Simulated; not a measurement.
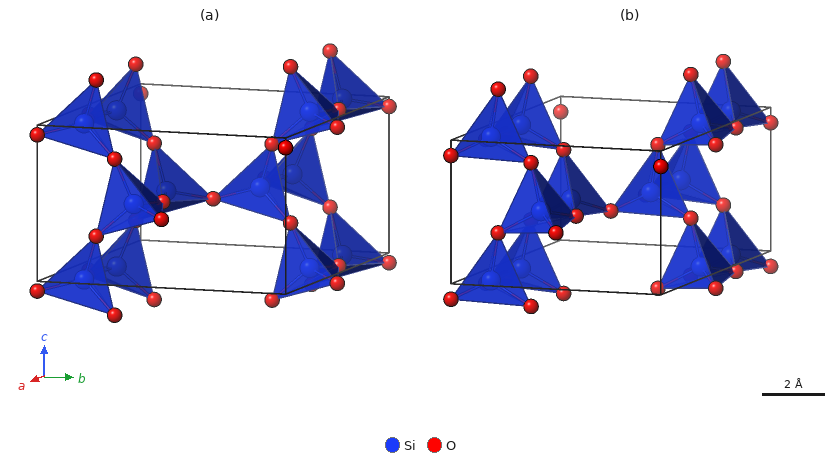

Left: a crystal of SiO2 (set up in Ima2). Right: the same structure after one change, at the same scale. The picture is a polyhedral view of the conventional cell (2 times the calculation's cell), seen slightly off an axis. Lengths and directions refer to the drawn axes.

The calculation used DFT PBEsol, scalar-relativistic, plane waves, PAW. Set-up: plane-wave cutoff 420 eV; k-point mesh 6 × 6 × 6; occupations gaussian; smearing width 0.02 eV; no spin polarisation.

The crystal is put under a hydrostatic pressure of 4 GPa. Cell and atoms are relaxed at that pressure.

Q: What does the change do?

A: It costs 39.5 meV per atom. The pressure goes from 0.0 to 4.0 GPa. The gap on the k-mesh: 5.72 eV before, 5.92 eV after. The drawn cell changes as follows: a 9.882 → 10.481 Å (+6.1 %), b 8.567 → 7.243 Å (−15.5 %), c 5.122 → 4.712 Å (−8.0 %); the volume changes by −17.5 %. The largest moves relative to the cell, 0.58 Å, are those of O atoms. Largest moves by element: O 0.58 Å, Si 0.26 Å. Some distances before and after: O–Si 1.609 → 1.599 Å, O–Si 1.621 → 1.620 to 1.628 Å. The space group stays Ima2 (No. 46).

Time and hardware: of two of the runs behind this (inputs of 12 atoms), the shorter took 2.2 min of wall time and the longer 6.6 min, on 2 threads of Arm Neoverse V2 or Intel Xeon Platinum 8259CL (Skylake/Cascade Lake). Among them: PBEsol cell relaxation, 2.2 min. The hosts were shared, and the program was a development build.
